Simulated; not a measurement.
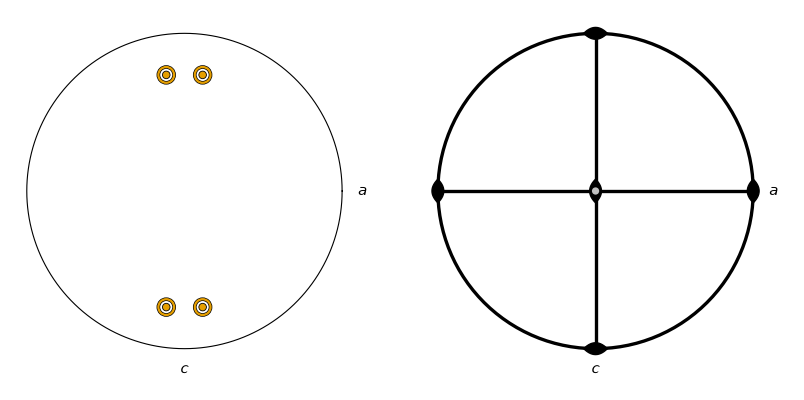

Stereographic projection: filled dots lie in the upper hemisphere, open rings in the lower; heavy lines are mirror planes (a heavy rim: a mirror in the plane of the page); lens, triangle, square and hexagon are 2-, 3-, 4- and 6-fold axes, a lens in an open square is −4, a triangle in an open hexagon −6; thin dashed diameters join the ends of axes that lie in the page; a small open circle marks inversion. The b axis points at the viewer. Left: one general form; right: the symmetry elements. Computed from the symmetry operations of a computed or model structure of composition Ti3Si.

Question: Identify the point group and its elements.

Answer: mmm (D2h), order 8, orthorhombic system: three twofold axes, three mirror planes, an inversion centre.

Question: Which physical properties does it allow?

Answer: It is centrosymmetric, so neither piezoelectric nor pyroelectric; it is not chiral.

The PBE cell relaxation behind this (16 atoms in its input) took 2.4 min of wall time on 2 threads (processor not recorded). The program was a development build.
